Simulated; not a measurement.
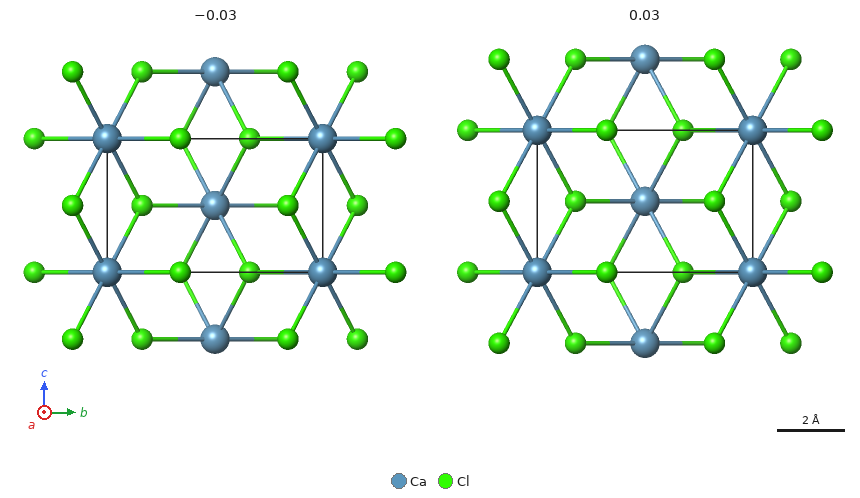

Crystalline CaCl2 (set up in Pnnm), under strain along c alone (the other axes held, atoms relaxed), with energies (extrapolated to zero smearing) counted from the relaxed crystal, which is the row at zero. The picture shows the first and the last member. A ball-and-stick model of the cell of the calculation, seen along the a axis.

Computed with an electronic-structure code: DFT r2SCAN, scalar-relativistic, plane waves, PAW. Settings: plane-wave cutoff 500 eV; k-point mesh 4 × 4 × 6; occupations gaussian; smearing width 0.02 eV; no spin polarisation; atoms relaxed in a fixed cell; force threshold 0.008 eV/Å.

| strain | energy (meV/atom) | a (Å) | b (Å) | c (Å) |
| --- | --- | --- | --- | --- |
| −0.03 | 4.29 | 6.251 | 6.490 | 4.028 |
| −0.02 | ? | ? | ? | ? |
| −0.01 | 0.49 | 6.251 | 6.490 | 4.111 |
| 0.0 | 0.00 | 6.251 | 6.490 | 4.153 |
| 0.01 | 0.40 | 6.251 | 6.490 | 4.194 |
| 0.02 | 1.67 | 6.251 | 6.490 | 4.236 |
| 0.03 | 3.79 | 6.251 | 6.490 | 4.277 |

Question: Estimate the missing row from the others, and compare with the calculation.

Answer: A parabola through three neighbouring rows (−0.03, −0.01, 0.0) gives, with Lagrange weights, (0.3333)(4.29) + (1.0000)(0.49) + (−0.3333)(0.00) = 1.92 meV/atom. The calculation gives 1.91 meV/atom (a = 6.251 Å, b = 6.490 Å, c = 4.070 Å). The estimate is 0.01 meV/atom too high. From the first member to the last: Ca–Cl 2.716 → 2.773 Å, Ca–Cl 2.739 → 2.753 Å.

The whole series:

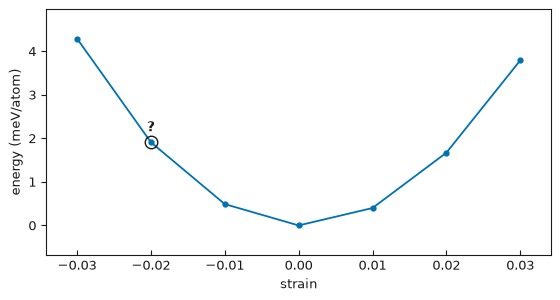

Whether another phase lies lower wasn't checked.

Wall times with 6 atoms in the input, where recorded: r2SCAN single point, 23 s on one thread of Arm Neoverse V2; r2SCAN relaxation (6 runs), 98 s to 2 min each on one thread of Arm Neoverse V1. Launch command: `dft run input.yaml --threads 1 --pin off --max-ram 2560MiB --backend cpu --events-out ev --progress --plain --runs-dir out`. This isn't a like-for-like benchmark. The hosts were shared, so the times are rough. The program was a development build.
